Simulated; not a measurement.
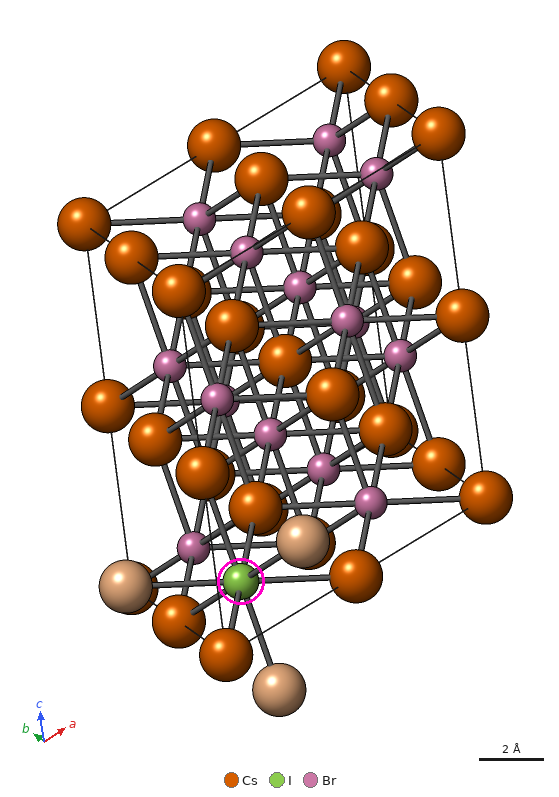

We look at a ball-and-stick model of the crystal slightly off an axis. One simulation cell is framed, with atoms on its boundary repeated. The neighbours of the ringed atom that lie outside the box are added in fainter colours.

Connected in the drawing: Br–Cs up to 4.72 Å, Cs–I up to 4.72 Å (cut-off distances).

The composition is Cs16IBr15.

Q: What is Br bonded to?

A: Each Br has eight Cs in a cubic arrangement at about 3.7 Å.

Q: Name the atom inside the ring and give its neighbours.

A: It is the only iodine atom in the cell, bonded to eight Cs in a cubic arrangement at about 3.7 Å.

Q: In how many dimensions do the bonds extend?

A: The bonds build a three-dimensional framework.

Its origin is a structure listed in the Materials Project, repeated into a supercell with a point defect put in. Earlier steps of the study may have refined or changed the cell and positions. It was run through an electronic-structure code as a DFT input.

Run time: the run behind this (32 atoms in its input) took 77 s (wall time) on one thread of Arm Neoverse V2. Command: `dft run input.yaml --threads 1 --pin off --max-ram 3072MiB --backend cpu --events-out ev --progress --plain --runs-dir out`. The host was shared, so the time is rough. The program was a development build.
